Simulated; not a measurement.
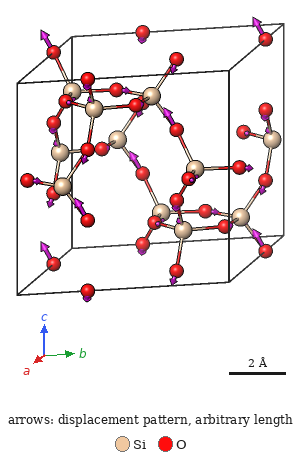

One vibrational mode of crystalline SiO2 at the zone centre. Displacements are drawn as purple arrows; their common scale and sign are arbitrary. The picture is a ball-and-stick view of the conventional cell (3 times the calculation's cell), seen slightly off an axis. Lengths and directions refer to the drawn axes.

All numbers below come from DFT r2SCAN, scalar-relativistic, plane waves, PAW. (plane-wave cutoff 500 eV; k-point mesh 6 × 6 × 6; occupations gaussian; smearing width 0.05 eV; no spin polarisation)

Frequencies are those without the non-analytic (LO–TO) term.

Q: Give the symmetry, activity and frequency of this mode.

A: This is the E mode (doubly degenerate; one member of the set is drawn) at 1165 cm⁻¹, the highest optical level, infrared- and Raman-active by symmetry. Of the bonds it mainly stretches O–Si, some lengthening while others shorten; the kinetic energy is shared as O 85 %, Si 15 %.

A run of the r2SCAN phonon calculation behind this took 2.9 min (wall time) on 2 threads of AMD EPYC 9R45 (Zen 5), with a peak memory of 1.2 GiB. The host was shared, so the time is rough. The program was a development build.
